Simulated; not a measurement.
**A point defect in GaAs: densities and their changes**

Supercell: a = 9.55 Å, b = 9.55 Å, c = 13.67 Å, α = 109.40°, β = 109.40°, γ = 92.81°.

Theory: DFT PBE, scalar-relativistic, plane waves, PAW.

Core electrons are frozen (PAW), so the maps are meaningful between the atoms, not at the nuclei.

### 1. The defect

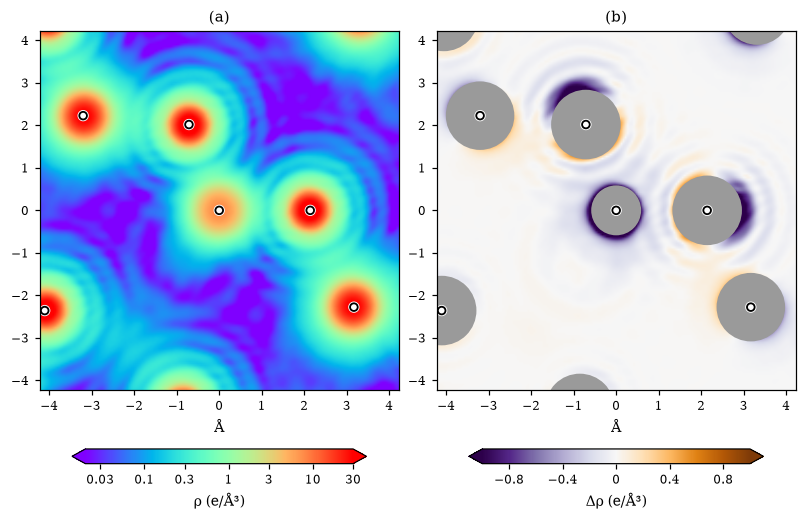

A point defect in GaAs, in a 48-site supercell (relaxed): (a) valence pseudo-density and (b) its difference from the perfect crystal, on a plane through the defect site (centre) and two of its neighbours; periodic copies of the defect may show near the edges. Circles mark nuclei; grey discs cover the cores in (b).

Host space group P6_3mc; k mesh 2×2×2, Gaussian smearing of 0.05 eV; spin-polarised. The host cell comes from a database of computed structures, not from a measurement. The defect started at one place with small seeded moments; other sites and spin states weren't tried.

> Which defect is it: O on an arsenic site, interstitial Li or a gallium vacancy?

O on an arsenic site: the site holds an atom whose density differs from that of its host twins. Counted by group (filled d shells left out), the cell holds 1 valence electron more than the perfect one, and no moment. The electron count is odd, yet no moment remains: both spins share partly filled bands (by smearing, or filled at some k-points only), which isn't shown to be the ground state.

### 2. States near the Fermi level

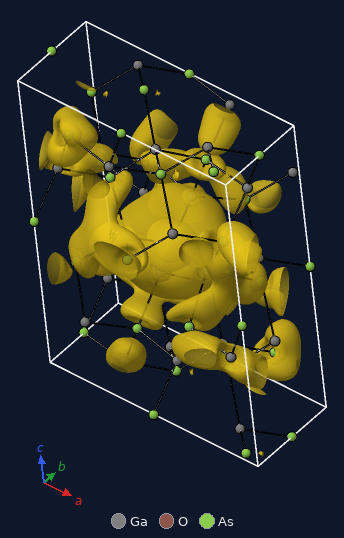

O on an arsenic site in GaAs (48-site supercell, relaxed). Density of the Kohn–Sham states between −0.25 and +0.25 eV from the Fermi level, scaled to one electron: yellow surface at 0.002 1/Å³, in the supercell (defect at the centre) seen slightly off an axis.

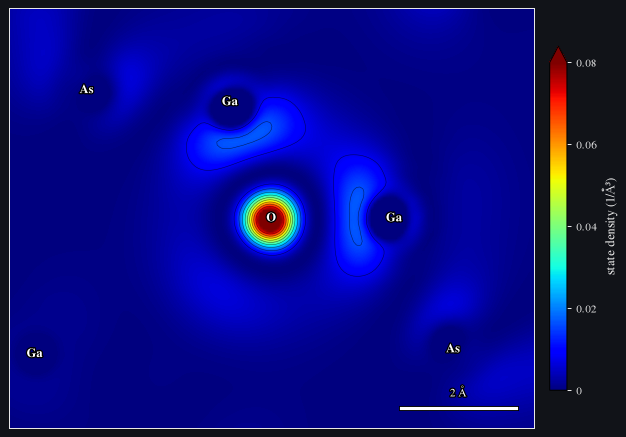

The same field as a map on a plane through the defect site (centre) and two of its neighbours; periodic copies of the defect may show near the edges.

> Is this a localised defect state, and where does it sit?

The summed density of these states is spread over much of the cell: about 35 % lies on the five atoms within 2.2 Å of the site, out of 48. The largest shares are on the O atom at the site (10 %) and four Ga atoms 2.2 Å from the site (25 % together). Shares are sums over atomic cells sized by the Bader volumes. The cell has no gap at its Fermi level, and in so small a cell a shallow state also piles up near the site, so this doesn't show a bound level. Projected on a minimal set of atomic orbitals, a measure other than the cells, its character is Ga 4p (40 %), As 4p (25 %) and Ga 4s (20 %). The window holds 2.0 one-electron states a cell. The perfect supercell's gap on this k mesh is 0.5 eV (semilocal functionals narrow gaps, and a coarse mesh can miss the band edges).

### 3. Changing the charge

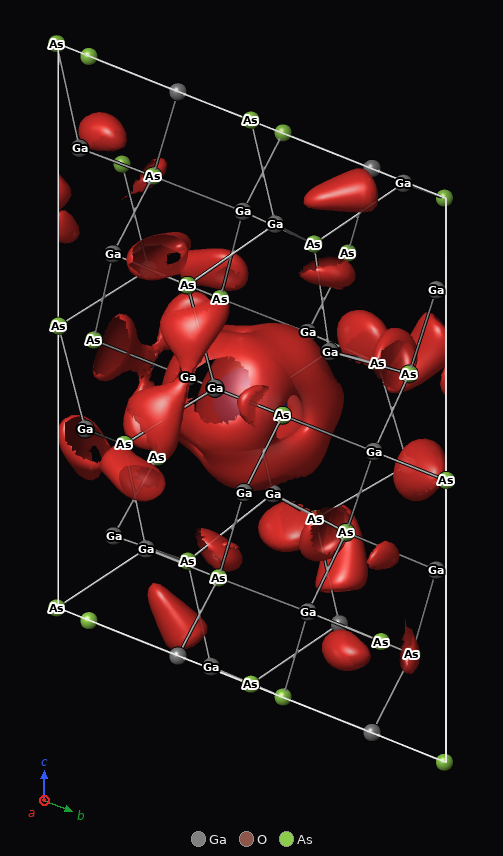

O on an arsenic site in GaAs (48-site supercell, charge +1 at the neutral defect's positions). Change of density from the neutral defect, for each electron removed, positive where density is lost: red surfaces at +0.003 and blue ones at −0.003 1/Å³, in the supercell (defect at the centre) seen along the a axis (the regions close to the nuclei are left out). Cores are masked to 0.8 Å (Ga), 0.6 Å (O) and 0.8 Å (As).

Host space group P6_3mc; k mesh 2×2×2, Gaussian smearing of 0.05 eV; spin-polarised; the charge is compensated by a uniform background, with no correction for the cell's size. The host cell comes from a database of computed structures, not from a measurement. The defect started at one place with small seeded moments; other sites and spin states weren't tried.

> Does the defect hold the charge?

The map is the change of the whole density, so it holds the host's screening as well as the carrier: about 10 % of it stands above the even share that like atoms far from the site hold, and about 15 % lies on the five atoms within 2.2 Å of the site, out of 48.
Shares are sums over atomic cells sized by the Bader volumes.
Neither charge state keeps a moment in this calculation; in the one with an odd electron count both spins share partly filled bands, which isn't shown to be the ground state.
The charged cell has no gap at its Fermi level and the moment changes by less than the charge: the charge is exchanged largely with partly filled bands or levels, so in this small cell it isn't a clean charge state of the defect, whatever the isolated defect does.
The neutral cell has no gap at its Fermi level: its highest electrons sit in a partly filled band, so moments needn't be whole; PBE's narrow gaps, its spreading of carriers and the small cell can add to this.

Run times: 2.3 min (neutral defect), 12 s (perfect supercell), 2.4 min (state densities) and 2.3 min (charged defect), on 8 threads of Intel(R) Xeon(R) 6975P-C (Granite Rapids), on a shared host.
